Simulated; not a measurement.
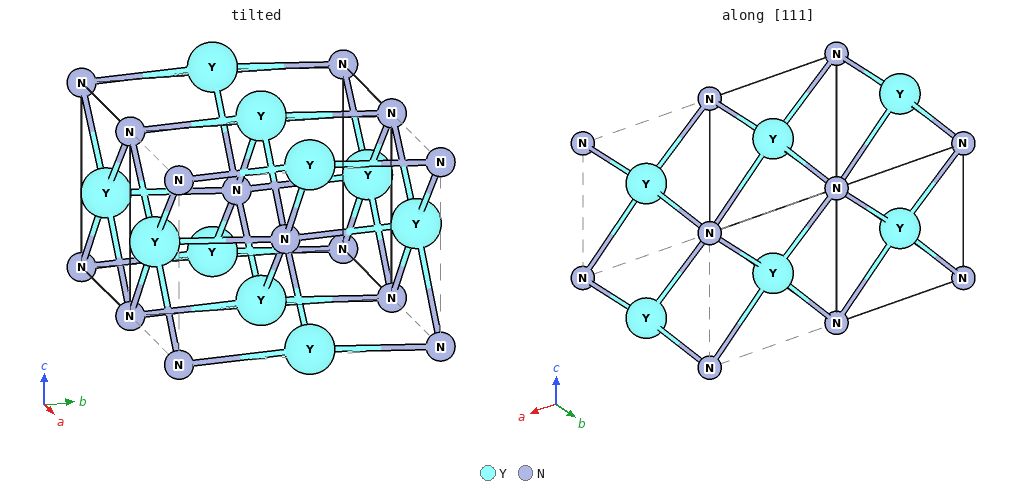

Ball-and-stick representation of a periodic structure, projected slightly off an axis and along [111]. The structure is repeated 2×1×1 times; solid lines mark one conventional unit cell.

State composition, symmetry and coordination.

The material is YN. The space group is Imm2 (No. 44); the lattice is body-centred orthorhombic. Content of the cell: 2 Y, 2 N (Z = 2). Y is linked to six N in a distorted octahedral arrangement. About every N there are six Y in a distorted octahedral arrangement. The bonds build a three-dimensional framework.

Starting structure: a structure as deposited in the Crystallography Open Database. The cell was then strained or its atoms displaced on purpose. It was run through an electronic-structure code as a DFT input.

Timing: the run behind this (2 atoms in its input) took 13 s on one thread (processor not recorded). The program was a development build.
